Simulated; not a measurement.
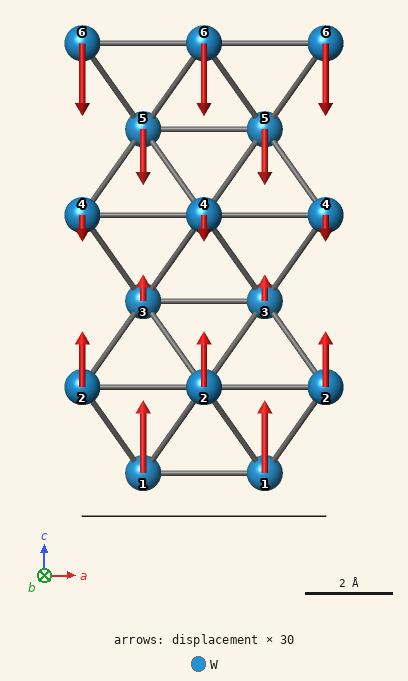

This is a relaxation of a slab of composition W (cut from the Fm-3m phase). The starting structure is drawn; red arrows show the displacements, 30 times their true length.

A ball-and-stick model of the 2 × 2 repeat of the cell, outlined in the plane, without the vacuum, seen along the b axis.

Case: (1 0 0) slab, atoms relaxed. The slab is the (1 0 0) face of W.

Theory: DFT PBEsol, scalar-relativistic, plane waves, PAW. (plane-wave cutoff 420 eV; k-point mesh 12 × 12 × 1; occupations gaussian; smearing width 0.1 eV; no spin polarisation; dipole correction; atoms relaxed in a fixed cell; force threshold 0.02 eV/Å; at most 60 steps)

Q: What did the optimiser do to the structure, and how much energy did it gain?

A: After 3 accepted moves (4 points after the start) the energy has fallen by 2.7 meV per cell of the calculation. The largest force component goes from 0.033 to 0.0035 eV/Å. 1 step only repeated the SCF at the same geometry. The largest moves relative to the structure's centre, 0.057 Å, are those of W1 and W6. W6 goes along the normal (−c). The cell doesn't change. Near-neighbour distances that change, for instance: W3–W4 2.827 → 2.798 Å, W2–W3 2.827 → 2.811 Å, W1–W2 2.827 → 2.818 Å. The run took roughly 2 core-minutes on a shared host.
